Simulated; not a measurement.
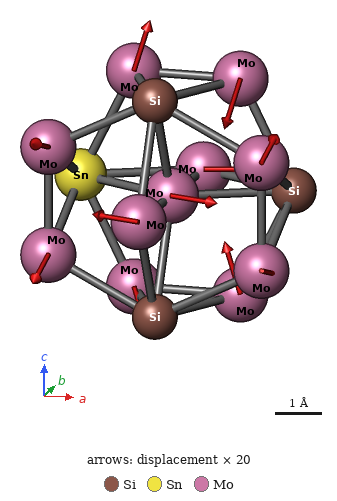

A relaxation of a crystal of Si3SnMo12 (set up in Fm-3). The starting structure is drawn; red arrows show the displacements, 20 times their true length.

The picture is a ball-and-stick view of the atoms within 4.2 Å of the atom that moves most (axes of the conventional cell (4 times the calculation's cell)), seen slightly off an axis. Lengths and directions refer to the drawn axes.

Case: 1 of 4 Si sites taken by Sn, cell and atoms relaxed.

Computed with DFT PBEsol, scalar-relativistic, plane waves, PAW.

Input
```yaml
crystal:
  lattice:
    - [-4.9121032015, 4.9121032015, 0.0]
    - [0.0, 4.9121032015, -4.9121032015]
    - [-4.9121032015, 0.0, -4.9121032015]
  atoms:
    - { symbol: Si, position: [0.75, 0.75, 0.75] }
    - { symbol: Sn, position: [0.25, 0.25, 0.25] }
    - { symbol: Si, position: [0.5, 0.5, 0.5] }
    - { symbol: Si, position: [1.0, 0.0, 1.0] }
    - { symbol: Mo, position: [0.375, 0.125, 0.625] }
    - { symbol: Mo, position: [0.875, 0.625, 0.125] }
    - { symbol: Mo, position: [0.625, 0.875, 0.375] }
    - { symbol: Mo, position: [0.125, 0.375, 0.875] }
    - { symbol: Mo, position: [0.625, 0.125, 0.875] }
    - { symbol: Mo, position: [0.125, 0.625, 0.375] }
    - { symbol: Mo, position: [0.375, 0.875, 0.125] }
    - { symbol: Mo, position: [0.875, 0.375, 0.625] }
    - { symbol: Mo, position: [0.875, 0.125, 0.375] }
    - { symbol: Mo, position: [0.375, 0.625, 0.875] }
    - { symbol: Mo, position: [0.125, 0.875, 0.625] }
    - { symbol: Mo, position: [0.625, 0.375, 0.125] }
basis:
  ecutwfc: 420
kpoints:
  mp_grid: { grid: [6, 6, 6] }
hamiltonian:
  xc: pbesol
scf:
  occupations: { method: gaussian, width: 0.1 }
output:
  forces: true
  stress: true
  eigenvalues: true
relax:
  adjacent_minimum: "off"
  f_tol: 0.015
  max_steps: 60
  cell: { stress_tol: 0.15 }
```

Command:
```bash
dft run input.yaml --threads 2 --pin off --max-ram 5120MiB --backend cpu --events-out ev --progress --plain --runs-dir out
```

### Which element moves most?

Molybdenum: up to 0.062 Å, against 0.000 Å for silicon.

### What happened in the run?

The largest moves relative to the cell, 0.062 Å, are those of 12 atoms (Mo5, Mo6, Mo7, Mo8 and others). Mo10 goes along [3 −1 0]. Si and Sn stay in place. The volume changes by +0.1 %, with a = b = c 9.824 → 9.829 Å (0.0 %). Among the contacts that change: Mo10–Mo14 3.008 → 3.082 Å, Mo10–Mo13 3.008 → 2.937 Å, Sn2–Mo10 2.746 → 2.809 Å, Si1–Mo10 2.746 → 2.703 Å. Bond angles that change, for instance: Si1–Mo10–Mo11 116.6° → 120.3°, Sn2–Mo10–Mo11 116.6° → 113.5°, Mo11–Mo10–Mo12 180.0° → 177.2°. The space group stays Fm-3 (No. 202). The energy falls by 0.408 eV per cell of the calculation in 3 accepted moves (5 points after the start). Largest force component: 1 eV/Å at the start, 0.0014 eV/Å at the end. Pressure: 0.59 GPa at the start and 0.03 GPa at the end. The line search rejected the trial step at point 1 of the run, counted from 0. At 1 point the geometry stayed and the basis and grid were re-selected for the new cell (energy shift of 0.1 meV per cell of the calculation at most each time).

Timing: the PBEsol cell relaxation behind this (16 atoms in its input) took 94 s of wall time on 2 threads of Intel Xeon Platinum 8259CL (Skylake/Cascade Lake), with a peak memory of 0.97 GiB. The host was shared with other jobs. The program was a development build.
